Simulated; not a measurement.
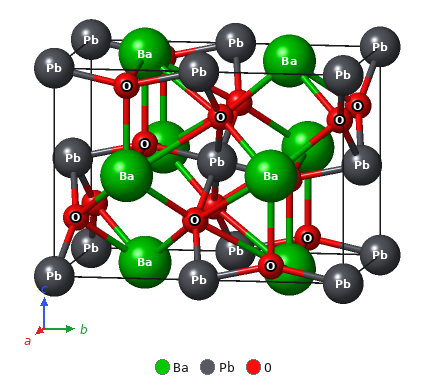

Structure drawing (ball-and-stick), viewed slightly off an axis. The conventional unit cell is outlined; an atom on or near a face, edge or corner is repeated at each equivalent position.

Its composition is BaPbO3. The symmetry is that of Imma (No. 74), on a body-centred orthorhombic lattice. The cell has 20 atoms, namely 4 Ba, 4 Pb, 12 O. Neighbours within bonding distance: Ba 11, Pb 6 and O 5 to 6 (mean 5.7).

The structure comes from a structure listed in the Materials Project. It is drawn as it came out of a relaxation with DFT, PBE, plane waves, PAW.

Time and hardware: the PBE relaxation behind this took 2.1 min of wall time on 4 threads of Intel Xeon at 2.5 GHz (Skylake/Cascade Lake). Shared host; development build.
